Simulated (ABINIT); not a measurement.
# Dielectric calculation, with input and output: SnTe (part 3 of 3)

The same run, continued: SnTe (F-43m, 2 atoms in the cell); Kohn-Sham DFT of a periodic cell, PBE, PseudoDojo NC SR PBE v0.4.1 standard, no spin polarisation (ABINIT 10.8.3); cutoff 952.4 eV, 4×4×4 k-mesh, fixed occupations. The structure derives from a Materials Project entry.

Geometry of the input (Å; fractional positions):
```
0.0000  3.6111  3.6111
3.6111  0.0000  3.6111
3.6111  3.6111  0.0000
Te 0.2500  0.2500  0.2500
Sn 0.0000  0.0000  0.0000
```

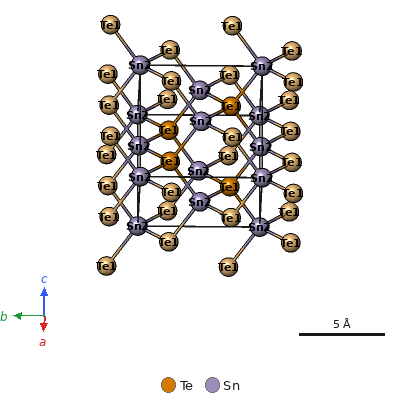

Figure 1. The input geometry (ball-and-stick view of the cell 4 times as large as that of the calculation, set on its symmetry axes, seen at an oblique angle; neighbours outside the cell are drawn fainter; atoms are numbered from 1 in the order of the input). An atom can appear more than once, as a periodic image.

**File anaddb.abo, continued**
```
 Effective charge tensors after
 imposition of the charge neutrality (if requested by user),
 and eventual restriction to some part :
   atom    displacement
         1         1   -2.161679E+00   -3.971191E-16   -3.963357E-16
         1         2    4.697009E-17   -2.161679E+00    3.979025E-16
         1         3   -4.697009E-17    3.971191E-16   -2.161679E+00
         2         1    2.161679E+00    3.971191E-16    3.963357E-16
         2         2   -4.697009E-17    2.161679E+00   -3.979025E-16
         2         3    4.697009E-17   -3.971191E-16    2.161679E+00
 Now, the imaginary part of the dynamical matrix is zeroed

================================================================================

 anaddb : the run completed successfully.
```

Time and hardware: the ABINIT run behind this (2 atoms in its input) took 10 min (wall time) on 4 MPI ranks of Arm Neoverse V1. The host was shared with other jobs.
